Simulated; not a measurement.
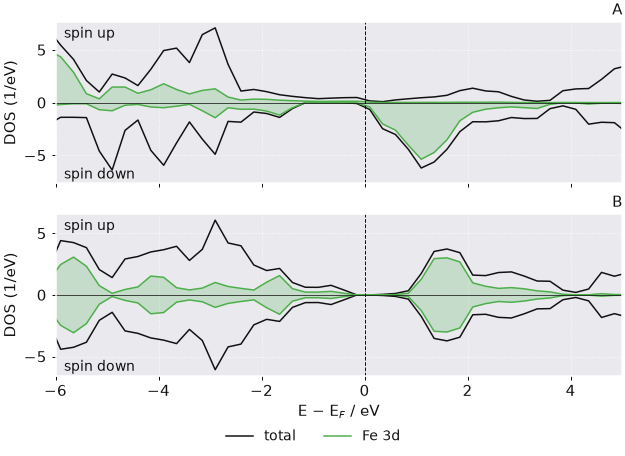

Spin-resolved densities of states of SrFeO₂, space group P4/mmm, 8 atoms in the cell, a database entry, rescaled, in two magnetic states on the same cell (spin down negative; each from its own Fermi level). Computed with an electronic-structure code: DFT with PBE, PAW plane waves, Ueff = 2.56 eV on Fe d, spin-polarised, 4×5×4 k mesh, 420 eV cutoff, Fermi-Dirac smearing of 0.1 eV.

Which panel is which state: antiferromagnetic and ferromagnetic?

A is ferromagnetic (net moment 7.8 μB, local moments 8.0 μB in all, metal); B is antiferromagnetic (net moment 0.0 μB, local moments 7.7 μB in all, gap 0.15 eV). Unequal spin channels mark a net moment; equal ones mean that moments cancel or are absent.

Which of these states is lowest in energy?

The antiferromagnetic one; the ferromagnetic state lies 18 meV an atom higher. Other orders weren't compared here.

Time and hardware: of two timed runs behind this (inputs of 8 atoms), the shorter took 51 s of wall time and the longer 1.7 min, on one thread (processor not recorded). The program was a development build.
